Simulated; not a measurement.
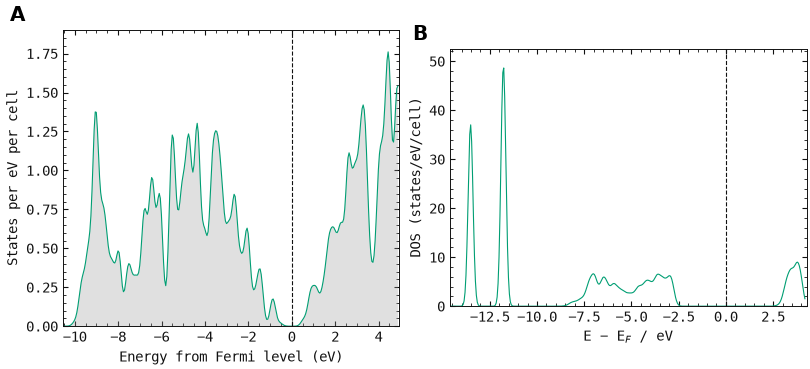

Two computed total densities of states (energies from the Fermi level, put mid-gap where there is a gap; curves built from the levels of the k mesh are broadened by Gaussians of 0.3 to 0.4 eV).

**Match each plot to its system.**
1. HfO₂, space group P4_2/nmc (No. 137), 6 atoms in the cell, hydrostatic strain −1.0%; r2SCAN+SOC, the program
2. BAs, space group F-43m (No. 216), 2 atoms in the cell, zincblende type, hydrostatic strain −3.0%; PBE, the program

A is 2 (BAs: gap 1.1 eV, 2 atoms in the cell); B is 1 (HfO₂: gap 5.2 eV, 6 atoms in the cell).

Timing: of two timed runs behind this, the shorter needed 0.9 s of wall time and the longer 7.8 s, on 2 threads of AMD EPYC 7R13 (Zen 3), plus one NVIDIA H100 GPU for one of the runs. Shared hosts; development build.
